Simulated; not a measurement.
# CaS: ab initio molecular dynamics

Aim: for CaS, run short molecular dynamics at set temperatures.

The COD entry's cell or inner coordinates are ideal or old and differ from later refinements, so a difference from it is no clean test against experiment.

Computed with an electronic-structure code (DFT PBE, scalar-relativistic, plane waves, PAW, unless a step's input says otherwise).

### 1 Starting point

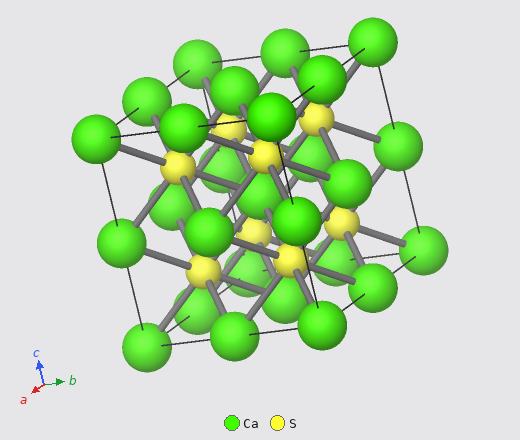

Start, viewed slightly off an axis; calcium green, sulfur yellow. Atoms on the faces are drawn again on the opposite ones.

Coordinates:

```xyz
16
Lattice="-5.6860 -5.6860 0.0000 -5.6860 0.0000 -5.6860 0.0000 -5.6860 -5.6860" Properties=species:S:1:pos:R:3 pbc="T T T"
Ca   -5.6860   -5.6860   -5.6860
Ca   -2.8430   -2.8430   -5.6860
Ca   -2.8430   -5.6860   -2.8430
Ca    0.0000   -2.8430   -2.8430
Ca   -5.6860   -2.8430   -2.8430
Ca   -2.8430    0.0000   -2.8430
Ca   -2.8430   -2.8430    0.0000
Ca    0.0000    0.0000    0.0000
S    -2.8430   -2.8430   -2.8430
S    -5.6860   -5.6860   -2.8430
S    -5.6860   -2.8430   -5.6860
S    -8.5290   -5.6860   -5.6860
S    -2.8430   -5.6860   -5.6860
S    -5.6860   -8.5290   -5.6860
S    -5.6860   -5.6860   -8.5290
S    -8.5290   -8.5290   -8.5290
```

No relaxation comes first: the listed cell is the starting point.

### 2 Reference: the perfect supercell

File input.yaml:

```yaml
crystal:
  lattice:
    - [-5.686, -5.686, 0.0]
    - [-5.686, 0.0, -5.686]
    - [0.0, -5.686, -5.686]
  atoms:
    - { symbol: Ca, position: [0.5, 0.5, 0.5] }
    - { symbol: Ca, position: [0.0, 0.5, 0.5] }
    - { symbol: Ca, position: [0.5, 0.0, 0.5] }
    - { symbol: Ca, position: [0.0, 0.0, 0.5] }
    - { symbol: Ca, position: [0.5, 0.5, 0.0] }
    - { symbol: Ca, position: [0.0, 0.5, 0.0] }
    - { symbol: Ca, position: [0.5, 0.0, 0.0] }
    - { symbol: Ca, position: [0.0, 0.0, 0.0] }
    - { symbol: S, position: [0.25, 0.25, 0.25] }
    - { symbol: S, position: [0.75, 0.25, 0.25] }
    - { symbol: S, position: [0.25, 0.75, 0.25] }
    - { symbol: S, position: [0.75, 0.75, 0.25] }
    - { symbol: S, position: [0.25, 0.25, 0.75] }
    - { symbol: S, position: [0.75, 0.25, 0.75] }
    - { symbol: S, position: [0.25, 0.75, 0.75] }
    - { symbol: S, position: [0.75, 0.75, 0.75] }
  symmetry: { detect: false }
basis:
  ecutwfc: 420
kpoints:
  mp_grid: { grid: [2, 2, 2], shift: [0.5, 0.5, 0.5] }
hamiltonian:
  xc: pbe
scf:
  occupations: { method: gaussian, width: 0.1 }
output:
  forces: true
  stress: true
  eigenvalues: true
```

The run is started by

```
dft run input.yaml --threads 4 --pin off --max-ram 5120MiB --backend cpu --events-out ev --progress --plain --runs-dir out
```

Standard output:

```text
Warning: RAYON_NUM_THREADS=4 ignored (pool sized by the plan → 4); use --threads N
Engine: dft, aarch64-unknown-linux-gnu
Pseudopotentials: kind: paw
Pseudopotential: Ca, paw, valence charge 10, recommended cutoff 420 eV (normal), Ca.paw
Pseudopotential: S, paw, valence charge 6, recommended cutoff 420 eV (normal), S.paw
Functional definition: PBE
  parameter kappa = 0.804
  parameter beta = 0.06672455060314922
  exchange = pbe_x(kappa = kappa, mu = beta*pi^2/3)
  correlation = pbe_c(beta = beta)
Crystal: 16 atoms, lattice volume = 367.664 Å³
Basis set: ecut = 420 eV, 7239 PW (Γ), exchange–correlation on 108×108×108 points (8 copies of the dense FFT grid, shifted against one another)
Bands: 80, of which v1, the nominal top of the filled ones, is band 64 counted from 1 (63 counted from 0)
Symmetry: 1 space group operations
k-points: 4 of 8 (time reversal used)
Non-local potential: Ca, projectors of the file, l = 0: 3, l = 1: 2, l = 2: 2
Non-local potential: S, projectors of the file, l = 0: 2, l = 1: 2, l = 2: 2
PAW form: soft (Blöchl's): semilocal exchange-correlation on the pseudo side does not see the compensation charge
PAW one-centre angular grid: Ca, 110 points (default); XC on 64 Gauss nodes
PAW one-centre angular grid: S, 110 points (default); XC on 64 Gauss nodes
Initial density: superposition of atomic densities (neutral atoms: chi_scale 0, normalization atom), corrected by the library's trained network
Initial wavefunctions: pseudopotential atomic-orbital guess
Functional: x = pbe(κ = 0.804, μ = 0.2195149727645171), c = pbe(β = 0.06672455060314922)
SCF iter   1: F=—  HF=-21786.084415 eV  |F-HF|=—  |Δ(HF+E_count)|=         —  Δρ=4.32e-4  dr2=6.18e-4  ethr=1.77e-3  ⟨swp⟩=20.0  Hψ=2199  notcnv=0
preconditioner: auto → Resta (q_TF=auto, 2.288 Å⁻¹)  ε∞=2.7  [insulator: Δε(μ)=3.031 eV  Ē_g=15.557 eV  σ=0.100 eV  W_gap=1.00  n_scr=64 (ndim 8)  ℏωp=20.5 eV  f_vac=0.000  D(μ)=0.00/eV (n_scr^D=0)  ε∞_Penn≈2.7]
SCF iter   2: F=—  HF=-21786.086373 eV  |F-HF|=—  |Δ(HF+E_count)|=   1.96e-3  Δρ=2.28e-4  dr2=1.68e-4  ethr=4.83e-7  ⟨swp⟩=3.0  Hψ=741  notcnv=0
SCF iter   3: F=—  HF=-21786.086656 eV  |F-HF|=—  |Δ(HF+E_count)|=   2.83e-4  Δρ=5.06e-5  dr2=7.95e-6  ethr=1.31e-7  ⟨swp⟩=2.0  Hψ=411  notcnv=0
automatic band count: iteration 3 solves 74 bands in place of 80: the levels show a gap, and the empty bands left out lie too high to hold charge; the band table lists the bands solved (type scf.n_extra_bands for more)
SCF iter   4: F=—  HF=-21786.086839 eV  |F-HF|=—  |Δ(HF+E_count)|=   1.83e-4  Δρ=1.55e-5  dr2=1.14e-6  ethr=6.21e-9  ⟨swp⟩=2.0  Hψ=411  notcnv=0
iter 5 did not close the SCF: its close was put off for the readings that it lacked (scf_convergence_deferred on its scf_iter line)
SCF iter   5: F=-21786.086840 eV  HF=-21786.086839 eV  |F-HF|=7.62e-8  |Δ(HF+E_count)|=   8.45e-7  Δρ=4.72e-6  dr2=7.58e-8  ethr=8.93e-10  ⟨swp⟩=2.0  Hψ=411  notcnv=0
SCF iter   6: F=-21786.086840 eV  HF=-21786.086840 eV  |F-HF|=6.26e-10  |Δ(HF+E_count)|=   1.02e-7  Δρ=6.25e-7  dr2=1.70e-9  ethr=5.93e-11  ⟨swp⟩=7.5  Hψ=1196  notcnv=0
SCF 1 converged in 6 iterations: F = -21786.086840 eV  dr2 = 1.70e-9
SCF converged after 6 iterations
Free energy (F): -21786.086840 eV
Harris-Foulkes:  -21786.086840 eV  (|F-HF|=6.26e-10)
Internal energy: -21786.086840 eV  (E = F + TS)
E sigma→0 (E₀):  -21786.086840 eV
Fermi energy:    7.309295 eV
--- Per-component energies (eV) ---
  E_band       = -1070.337110
  E_kinetic    = 3093.623784
  E_local      = -6573.553408  (includes V_loc(G=0)·N_el)
  E_nonlocal   = 733.518645
  E_hartree    = 2159.604136
  E_xc         = -1888.791797
  E_vxc        = -2087.404945  (∫ρ·V_xc dr)
  E_paw        = -11669.415434  (= ΣΔE_a)
  E_vpaw       = -555.730184  (= ΣTr[D̂ρ^β])
  E_aug_tail   = -0.000031  (compensation charges beyond the density's cutoff)
  E_ewald      = -7641.072735
  E_smearing   = -0.000000  (= −TS)
  E_closure    = 0.000000  (closes the sum)
  Σ components = -21786.086840   (vs F -21786.086840, Δ=0.00e0)
--- Forces (eV/Å), atoms counted from 1 ---
  atom   1  Ca     0.00000014    -0.00000122     0.00000204
  atom   2  Ca     0.00000008     0.00000089    -0.00000020
  atom   3  Ca    -0.00000075    -0.00000233    -0.00000125
  atom   4  Ca     0.00000108     0.00000210    -0.00000090
  atom   5  Ca    -0.00000137     0.00000023    -0.00000116
  atom   6  Ca     0.00000099    -0.00000000    -0.00000092
  atom   7  Ca     0.00000012     0.00000137     0.00000214
  atom   8  Ca    -0.00000027    -0.00000132     0.00000031
  atom   9  S      0.00000141    -0.00000253     0.00000064
  atom  10  S      0.00000278    -0.00000166    -0.00000118
  atom  11  S     -0.00000063    -0.00000080    -0.00000125
  atom  12  S      0.00000101     0.00000044    -0.00000261
  atom  13  S     -0.00000097    -0.00000074     0.00000287
  atom  14  S      0.00000058     0.00000113     0.00000145
  atom  15  S     -0.00000278     0.00000137     0.00000084
  atom  16  S     -0.00000138     0.00000281    -0.00000082
  max |Σ_I F_I| component: 2.56e-7 eV/Å
--- Stress (GPa, compression-positive) ---
        0.791947      -0.089747      -0.089747
       -0.089747       0.791946      -0.089747
       -0.089747      -0.089747       0.791948
  P = ⅓ Tr σ = 0.7919 GPa (7.919 kbar)
--- Band table (eV) ---
  k-point 0: bands = ["-33.1745", "-33.1662", "-33.1640", "-33.1640", "-33.1640", "-33.1615", "-33.1615", "-33.1615", "-14.3110", "-14.3110", "-14.3110", "-14.3023", "-14.2731", "-14.2731", "-14.2731", "-14.2140", "-14.2140", "-14.2140", "-14.1989", "-14.1989", "-14.1989", "-14.1825", "-14.1825", "-14.1825", "-14.1825", "-14.1734", "-14.1734", "-14.1734", "-14.1662", "-14.1662", "-14.1568", "-14.1568", "-5.2092", "-4.6629", "-4.6629", "-4.6629", "-4.6346", "-4.5299", "-4.5299", "-4.5299", "3.1140", "3.1140", "3.1140", "3.2641", "3.7543", "3.7543", "3.7543", "4.7208", "4.7208", "4.7208", "4.8669", "4.8669", "4.8669", "4.9041", "4.9041", "4.9041", "4.9885", "4.9885", "5.1522", "5.1522", "5.1522", "5.3564", "5.7918", "5.7918", "8.8282", "8.8282", "8.8282", "10.1805", "10.4109", "10.4109", "10.7408", "10.8760", "10.8760", "10.8760"]
  k-point 1: bands = ["-33.1706", "-33.1679", "-33.1652", "-33.1641", "-33.1641", "-33.1625", "-33.1614", "-33.1614", "-14.2842", "-14.2804", "-14.2804", "-14.2654", "-14.2654", "-14.2619", "-14.2611", "-14.2289", "-14.2289", "-14.2225", "-14.2206", "-14.2022", "-14.2022", "-14.1987", "-14.1987", "-14.1904", "-14.1865", "-14.1825", "-14.1786", "-14.1781", "-14.1781", "-14.1691", "-14.1680", "-14.1612", "-4.9806", "-4.7878", "-4.7478", "-4.6162", "-4.6162", "-4.5796", "-4.5796", "-4.5441", "3.5030", "3.5116", "3.5116", "3.7340", "3.7961", "3.8427", "3.8427", "4.3454", "4.3597", "4.3597", "4.3782", "4.7066", "4.7066", "4.8064", "4.8064", "4.8881", "4.9363", "4.9363", "5.0822", "5.0999", "5.1237", "5.2673", "5.4139", "5.5173", "9.1828", "9.7789", "10.0808", "10.0808", "10.3324", "10.3324", "10.5345", "10.8529", "11.0352", "11.0808"]
  k-point 2: bands = ["-33.1706", "-33.1679", "-33.1652", "-33.1641", "-33.1641", "-33.1625", "-33.1614", "-33.1614", "-14.2842", "-14.2804", "-14.2804", "-14.2654", "-14.2654", "-14.2619", "-14.2611", "-14.2289", "-14.2289", "-14.2225", "-14.2206", "-14.2022", "-14.2022", "-14.1987", "-14.1987", "-14.1904", "-14.1865", "-14.1825", "-14.1786", "-14.1781", "-14.1781", "-14.1691", "-14.1680", "-14.1612", "-4.9806", "-4.7878", "-4.7478", "-4.6162", "-4.6162", "-4.5796", "-4.5796", "-4.5441", "3.5030", "3.5116", "3.5116", "3.7340", "3.7961", "3.8427", "3.8427", "4.3454", "4.3597", "4.3597", "4.3782", "4.7066", "4.7066", "4.8064", "4.8064", "4.8881", "4.9363", "4.9363", "5.0822", "5.0999", "5.1237", "5.2673", "5.4139", "5.5173", "9.1828", "9.7789", "10.0808", "10.0808", "10.3324", "10.3324", "10.5345", "10.8529", "11.0352", "11.0808"]
  k-point 3: bands = ["-33.1706", "-33.1679", "-33.1652", "-33.1641", "-33.1641", "-33.1625", "-33.1614", "-33.1614", "-14.2842", "-14.2804", "-14.2804", "-14.2654", "-14.2654", "-14.2619", "-14.2611", "-14.2289", "-14.2289", "-14.2225", "-14.2206", "-14.2022", "-14.2022", "-14.1987", "-14.1987", "-14.1904", "-14.1865", "-14.1825", "-14.1786", "-14.1781", "-14.1781", "-14.1691", "-14.1680", "-14.1612", "-4.9806", "-4.7878", "-4.7478", "-4.6162", "-4.6162", "-4.5796", "-4.5796", "-4.5441", "3.5030", "3.5116", "3.5116", "3.7340", "3.7961", "3.8427", "3.8427", "4.3454", "4.3597", "4.3597", "4.3782", "4.7066", "4.7066", "4.8064", "4.8064", "4.8881", "4.9363", "4.9363", "5.0822", "5.0999", "5.1237", "5.2673", "5.4139", "5.5173", "9.1828", "9.7789", "10.0808", "10.0808", "10.3324", "10.3324", "10.5345", "10.8529", "11.0352", "11.0808"]
```

Wall time 3 s (4 threads of Arm Neoverse V2, shared host); peak memory 0.79 GiB.

### 3 Molecular dynamics, 800 K

40 steps of 3 fs with a Langevin thermostat and barostat, velocities drawn for 800 K, at 1.02 times the reference volume, target pressure 0 GPa.

Changes to input.yaml since step 2:

```diff
@@ -2,5 +2,5 @@
   lattice:
-    - [-5.686, -5.686, 0.0]
-    - [-5.686, 0.0, -5.686]
-    - [0.0, -5.686, -5.686]
+    - [-5.7236567266, -5.7236567266, 0.0]
+    - [-5.7236567266, 0.0, -5.7236567266]
+    - [0.0, -5.7236567266, -5.7236567266]
   atoms:
@@ -22,3 +22,2 @@
     - { symbol: S, position: [0.75, 0.75, 0.75] }
-  symmetry: { detect: false }
 basis:
@@ -30,3 +29,5 @@
 scf:
-  occupations: { method: gaussian, width: 0.1 }
+  occupations: { method: fermi_dirac, width: 0.0689 }
+  lower_state_search: "off"
+  convergence: { dr2_threshold: 1.0e-07 }
 output:
@@ -34,2 +35,10 @@
   stress: true
-  eigenvalues: true
+md:
+  timestep: 3.0
+  n_steps: 40
+  ensemble: npt_langevin
+  temperature: 800.0
+  initial_velocities: maxwell_boltzmann
+  seed: 31094
+  friction: 0.02
+  pressure: 0.0
```

The run is started by

```
dft run input.yaml --threads 4 --pin off --max-ram 5120MiB --backend cpu --events-out ev --progress --plain --runs-dir out
```

Standard output:

```text
Warning: md: disabling space-group detection — thermal motion breaks the input geometry's symmetry, so no spatial operation reduces the k-mesh or symmetrises the density; time reversal is kept, so that k and −k are solved as one point where they differ and the mesh holds both, and exact exchange and, on two spinor components, a DFT+U term hold to it where the run has them: on two components no moment then forms, and a state that bears one, which a typed moment (crystal.atoms[].spin; refused beside efield: under a hybrid functional) reaches, can lie lower, under hf by electronvolts; crystal.symmetry.detect: false (a key that needs symmetry detection or time reversal refuses this as the deck is read) with time_reversal: false beside it drops time reversal too
Warning: md.ensemble: scf.convergence.dr2_threshold = 1e-7 eV (the SCF's general default) is looser than the 8e-8 eV advised for a trajectory that moves its cell on the stress, at its friction, temperature and timestep (5e-9 eV for each atom of the cell: 16). What an SCF threshold leaves in a stress goes as its square root, and in the free energy as the threshold itself, and one threshold admits the most on a small cell: of the crystals measured, under no hybrid functional and no lock of the moments, on runs that ended without the residual-converged pass, on stresses that held no estimate of that error, the worst erred by over 100 MPa in a component at 1e-7 eV an atom and by under 5 at 1e-10. Set scf.convergence.dr2_threshold to 8e-8 eV or tighter. The threshold is an SCF's pass mark: one that does not reach it within its budget of iterations ends unconverged, or closes short of it on a stop that the run arms, and scf.convergence.dr2_threshold's page says what that costs each kind of run
Warning: RAYON_NUM_THREADS=4 ignored (pool sized by the plan → 4); use --threads N
Engine: dft, aarch64-unknown-linux-gnu
Pseudopotentials: kind: paw
Pseudopotential: Ca, paw, valence charge 10, recommended cutoff 420 eV (normal), Ca.paw
Pseudopotential: S, paw, valence charge 6, recommended cutoff 420 eV (normal), S.paw
Functional definition: PBE
  parameter kappa = 0.804
  parameter beta = 0.06672455060314922
  exchange = pbe_x(kappa = kappa, mu = beta*pi^2/3)
  correlation = pbe_c(beta = beta)
Crystal: 16 atoms, lattice volume = 375.017 Å³
Basis set: ecut = 420 eV (smoothed over ±3.0 %; plane waves to 437.0 eV, density to 1747.9 eV), 7799 PW (Γ), exchange–correlation on 120×120×120 points (8 copies of the dense FFT grid, shifted against one another)
Bands: 80, of which v1, the nominal top of the filled ones, is band 64 counted from 1 (63 counted from 0)
Symmetry: 1 space group operations
k-points: 4 of 8 (time reversal used)
Non-local potential: Ca, projectors of the file, l = 0: 3, l = 1: 2, l = 2: 2
Non-local potential: S, projectors of the file, l = 0: 2, l = 1: 2, l = 2: 2
PAW form: soft (Blöchl's): semilocal exchange-correlation on the pseudo side does not see the compensation charge
PAW one-centre angular grid: Ca, 110 points (default); XC on 64 Gauss nodes
PAW one-centre angular grid: S, 110 points (default); XC on 64 Gauss nodes
Initial density: superposition of atomic densities (neutral atoms: chi_scale 0, normalization atom), corrected by the library's trained network
Initial wavefunctions: pseudopotential atomic-orbital guess
Functional: x = pbe(κ = 0.804, μ = 0.2195149727645171), c = pbe(β = 0.06672455060314922)
SCF iter   1: F=—  HF=-21786.093464 eV  |F-HF|=—  |Δ(HF+E_count)|=         —  Δρ=4.37e-4  dr2=7.08e-4  ethr=1.77e-3  ⟨swp⟩=20.2  Hψ=2226  notcnv=0  defer=1
preconditioner: auto → Resta (q_TF=auto, 2.281 Å⁻¹)  ε∞=2.7  [insulator: Δε(μ)=3.052 eV  Ē_g=15.540 eV  σ=0.069 eV  W_gap=1.00  n_scr=64 (ndim 8)  ℏωp=20.3 eV  f_vac=0.000  D(μ)=0.00/eV (n_scr^D=0)  ε∞_Penn≈2.7]
SCF iter   2: F=—  HF=-21786.095644 eV  |F-HF|=—  |Δ(HF+E_count)|=   2.18e-3  Δρ=2.27e-4  dr2=1.78e-4  ethr=5.53e-7  ⟨swp⟩=3.0  Hψ=730  notcnv=0  defer=1
SCF iter   3: F=—  HF=-21786.095920 eV  |F-HF|=—  |Δ(HF+E_count)|=   2.76e-4  Δρ=5.45e-5  dr2=8.83e-6  ethr=1.39e-7  ⟨swp⟩=2.0  Hψ=416  notcnv=0  defer=1
SCF iter   4: F=—  HF=-21786.096451 eV  |F-HF|=—  |Δ(HF+E_count)|=   5.31e-4  Δρ=1.48e-5  dr2=1.15e-6  ethr=6.90e-9  ⟨swp⟩=3.0  Hψ=542  notcnv=0  defer=1
iter 5 did not close the SCF: its close was put off for the readings that it lacked (scf_convergence_deferred on its scf_iter line)
SCF iter   5: F=-21786.096452 eV  HF=-21786.096452 eV  |F-HF|=9.10e-8  |Δ(HF+E_count)|=   8.96e-7  Δρ=4.05e-6  dr2=5.17e-8  ethr=8.98e-10  ⟨swp⟩=2.0  Hψ=416  notcnv=0  defer=1
SCF iter   6: F=-21786.096452 eV  HF=-21786.096452 eV  |F-HF|=5.35e-10  |Δ(HF+E_count)|=   1.03e-7  Δρ=7.51e-7  dr2=3.31e-9  ethr=4.04e-11  ⟨swp⟩=2.0  Hψ=1079  notcnv=0
SCF 1 converged in 6 iterations: F = -21786.096452 eV  dr2 = 3.31e-9
md step     0: t =     0.00 fs  T =   750.0 K  F+E_penalty+E_count = -21786.09645169 eV  E_kin = 1.551120 eV  conserved = -21784.95392917 eV  P_inst = 0.0884 GPa  V = 375.0168 Å³  selection 1  (6 SCF iters)
Crystal: 16 atoms, lattice volume = 375.205 Å³
Initial density: handed on by an earlier stage of this run
Initial wavefunctions: those handed on with the density
iter 1 solved again at ethr=1.23e-5 eV; its pass at ethr=3.10e-3 eV (dr2=1.57e-2 eV) is discarded
SCF iter   1: F=—  HF=-21786.084418 eV  |F-HF|=—  |Δ(HF+E_count)|=         —  Δρ=1.59e-3  dr2=1.66e-2  ethr=1.23e-5  ⟨swp⟩=2.8  Hψ=1740  notcnv=0
preconditioner: auto → Resta (q_TF=auto, 2.281 Å⁻¹)  ε∞=2.7  [insulator: Δε(μ)=3.048 eV  Ē_g=15.537 eV  σ=0.069 eV  W_gap=1.00  n_scr=64 (ndim 8)  ℏωp=20.3 eV  f_vac=0.000  D(μ)=0.00/eV (n_scr^D=0)  ε∞_Penn≈2.7]
SCF iter   2: F=—  HF=-21786.079906 eV  |F-HF|=—  |Δ(HF+E_count)|=   4.51e-3  Δρ=7.07e-4  dr2=2.29e-3  ethr=1.23e-5  ⟨swp⟩=2.0  Hψ=470  notcnv=0
SCF iter   3: F=—  HF=-21786.079372 eV  |F-HF|=—  |Δ(HF+E_count)|=   5.34e-4  Δρ=1.98e-4  dr2=1.33e-4  ethr=1.79e-6  ⟨swp⟩=2.0  Hψ=464  notcnv=0
SCF iter   4: F=—  HF=-21786.079371 eV  |F-HF|=—  |Δ(HF+E_count)|=   9.62e-7  Δρ=3.07e-5  dr2=4.83e-6  ethr=1.04e-7  ⟨swp⟩=3.0  Hψ=600  notcnv=0
SCF iter   5: F=—  HF=-21786.079882 eV  |F-HF|=—  |Δ(HF+E_count)|=   5.11e-4  Δρ=1.08e-5  dr2=3.92e-7  ethr=3.77e-9  ⟨swp⟩=2.0  Hψ=496  notcnv=0
SCF iter   6: F=-21786.079882 eV  HF=-21786.079882 eV  |F-HF|=9.78e-9  |Δ(HF+E_count)|=   3.13e-7  Δρ=2.16e-6  dr2=3.20e-8  ethr=7.81e-11  ⟨swp⟩=4.0  Hψ=944  notcnv=0
SCF 2 converged in 6 iterations: F = -21786.079882 eV  dr2 = 3.20e-8
md step     1: t =     3.00 fs  T =   740.1 K  F+E_penalty+E_count = -21786.07988181 eV  E_kin = 1.530692 eV  conserved = -21784.95379838 eV  P_inst = 0.0727 GPa  V = 375.2051 Å³  selection 1  (6 SCF iters)
Crystal: 16 atoms, lattice volume = 375.576 Å³
iter 1 solved again at ethr=1.14e-5 eV; its pass at ethr=3.10e-3 eV (dr2=1.46e-2 eV) is discarded
SCF iter   1: F=—  HF=-21786.039362 eV  |F-HF|=—  |Δ(HF+E_count)|=         —  Δρ=1.54e-3  dr2=1.61e-2  ethr=1.14e-5  ⟨swp⟩=2.5  Hψ=1854  notcnv=0
preconditioner: auto → Resta (q_TF=auto, 2.280 Å⁻¹)  ε∞=2.7  [insulator: Δε(μ)=3.039 eV  Ē_g=15.532 eV  σ=0.069 eV  W_gap=1.00  n_scr=64 (ndim 8)  ℏωp=20.3 eV  f_vac=0.000  D(μ)=0.00/eV (n_scr^D=0)  ε∞_Penn≈2.7]
SCF iter   2: F=—  HF=-21786.034929 eV  |F-HF|=—  |Δ(HF+E_count)|=   4.43e-3  Δρ=6.77e-4  dr2=2.06e-3  ethr=1.14e-5  ⟨swp⟩=2.0  Hψ=500  notcnv=0
SCF iter   3: F=—  HF=-21786.034441 eV  |F-HF|=—  |Δ(HF+E_count)|=   4.88e-4  Δρ=1.96e-4  dr2=1.31e-4  ethr=1.61e-6  ⟨swp⟩=2.2  Hψ=507  notcnv=0
SCF iter   4: F=—  HF=-21786.034436 eV  |F-HF|=—  |Δ(HF+E_count)|=   4.17e-6  Δρ=2.97e-5  dr2=4.37e-6  ethr=1.02e-7  ⟨swp⟩=2.8  Hψ=549  notcnv=0
SCF iter   5: F=—  HF=-21786.034916 eV  |F-HF|=—  |Δ(HF+E_count)|=   4.79e-4  Δρ=1.04e-5  dr2=3.70e-7  ethr=3.41e-9  ⟨swp⟩=2.0  Hψ=511  notcnv=0
SCF iter   6: F=-21786.034916 eV  HF=-21786.034916 eV  |F-HF|=9.92e-9  |Δ(HF+E_count)|=   2.81e-7  Δρ=2.18e-6  dr2=3.23e-8  ethr=7.81e-11  ⟨swp⟩=4.0  Hψ=944  notcnv=0
SCF 3 converged in 6 iterations: F = -21786.034916 eV  dr2 = 3.23e-8
md step     2: t =     6.00 fs  T =   587.7 K  F+E_penalty+E_count = -21786.03491604 eV  E_kin = 1.215355 eV  conserved = -21784.95307912 eV  P_inst = -0.0224 GPa  V = 375.5763 Å³  selection 1  (6 SCF iters)
[... from here on, the SCF cycles and remarks between the steps are left out ...]
md step     3: t =     9.00 fs  T =   453.9 K  F+E_penalty+E_count = -21785.97354937 eV  E_kin = 0.938819 eV  conserved = -21784.95229737 eV  P_inst = -0.0797 GPa  V = 375.9033 Å³  selection 1  (6 SCF iters)
md step     4: t =    12.00 fs  T =   502.8 K  F+E_penalty+E_count = -21785.89856721 eV  E_kin = 1.039843 eV  conserved = -21784.95258790 eV  P_inst = -0.0058 GPa  V = 376.1755 Å³  selection 1  (6 SCF iters)
md step     5: t =    15.00 fs  T =   413.3 K  F+E_penalty+E_count = -21785.81129390 eV  E_kin = 0.854852 eV  conserved = -21784.95219309 eV  P_inst = 0.0168 GPa  V = 376.3233 Å³  selection 1  (5 SCF iters)
md step     6: t =    18.00 fs  T =   446.9 K  F+E_penalty+E_count = -21785.71791754 eV  E_kin = 0.924183 eV  conserved = -21784.95218915 eV  P_inst = 0.1261 GPa  V = 376.4298 Å³  selection 1  (5 SCF iters)
md step     7: t =    21.00 fs  T =   508.9 K  F+E_penalty+E_count = -21785.61749770 eV  E_kin = 1.052581 eV  conserved = -21784.95267095 eV  P_inst = 0.2646 GPa  V = 376.4963 Å³  selection 1  (5 SCF iters)
```

(Continued in part 2 of 2.)
